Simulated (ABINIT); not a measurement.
This input was run:

```
# Datasets: ground state, then fixed potential
ndtset 2

# Pseudopotentials
pp_dirpath "./"
pseudos "Te.LDA_PW-JTH.xml, Mg.LDA_PW-JTH.xml"

# Structure
acell 7.9638618848 7.9638618847 12.9675119008
rprim
     1.0000000000     0.0000000000     0.0000000000
    -0.5000000000     0.8660254038     0.0000000000
     0.0000000000     0.0000000000     1.0000000000
ntypat 2
znucl 52 12
natom 4
typat 1 1 2 2
xred
     0.6666666667     0.3333333333     0.7500000000
     0.3333333333     0.6666666667     0.2500000000
     0.0000000000     0.0000000000     0.0000000000
     0.0000000000     0.0000000000     0.5000000000

# Plane-wave basis
ecut 23.0
pawecutdg 45.0

# Exchange and correlation
ixc -208012
usekden 1
pawxcdev 0

# Bands and occupations
occopt 3
tsmear 0.05 eV

# SCF cycle
nstep 100
diemix 0.3
optforces 0
optstress 0

# Output
iomode 3
prtwf 0
prteig 0
prtebands 0
enunit 1
prtden1 1
prtkden1 1

# Dataset 1
kptopt1 1
ngkpt1 6 6 3
nshiftk1 1
shiftk1 0.0 0.0 0.0
nband1 20
tolvrs1 1.0e-7

# Dataset 2: bands along G-M-K-G-A-L-H-A
iscf2 -2
getden2 1
getkden2 1
nband2 26
nbdbuf2 4
tolwfr2 1.0e-11
kptopt2 -7
ndivsm2 5
prteig2 1
kptbounds2
     0.0000000000     0.0000000000     0.0000000000
     0.5000000000     0.0000000000     0.0000000000
     0.3333333333     0.3333333333     0.0000000000
     0.0000000000     0.0000000000     0.0000000000
     0.0000000000     0.0000000000     0.5000000000
     0.5000000000     0.0000000000     0.5000000000
     0.3333333333     0.3333333333     0.5000000000
     0.0000000000     0.0000000000     0.5000000000
```

System: NiAs-type MgTe, space group P6_3/mmc (No. 194), 4 atoms in the cell.

Method: TB-mBJ, JTH PAW LDA v2.0, no spin polarisation, no spin-orbit coupling, 6×6×3 k mesh, 626 eV cutoff (ABINIT 10.8.3 (patched build)).

What does the calculation give for the electronic structure? The path is Γ–M–K–Γ–A–L–H–A.

The material is gapped. The gap along this path is 1.65 eV and indirect, from the valence-band top at Γ to the conduction-band bottom at K; the smallest direct gap is 2.80 eV, at Γ. The top valence level at Γ is a single band, not degenerate (spin aside). The next level lies only 0.14 eV lower. The top valence band spans 2.0 eV and the lowest conduction band 2.7 eV. The direct gaps are 3.68 eV at K, 4.75 eV at H and 3.47 eV at M.

The constant c of TB-mBJ comes from the pseudo density here, which moves gaps by up to 0.3 eV between sets of potentials. The PAW data sets were made with another functional. Spin-orbit coupling is left out, which matters for Te.

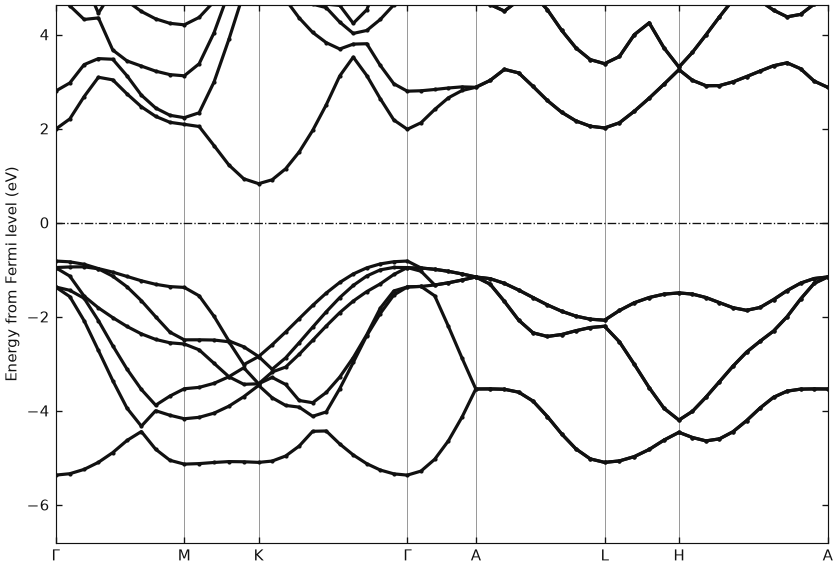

Band structure. Energies are counted from the Fermi level. The path runs straight from each named point to the next.

The TB-mBJ band structure behind this (4 atoms in its input) took 20 min of wall time on one thread of Arm Neoverse N1. The command was `abinit run.abi > log 2>&1`. The host was shared with other jobs.
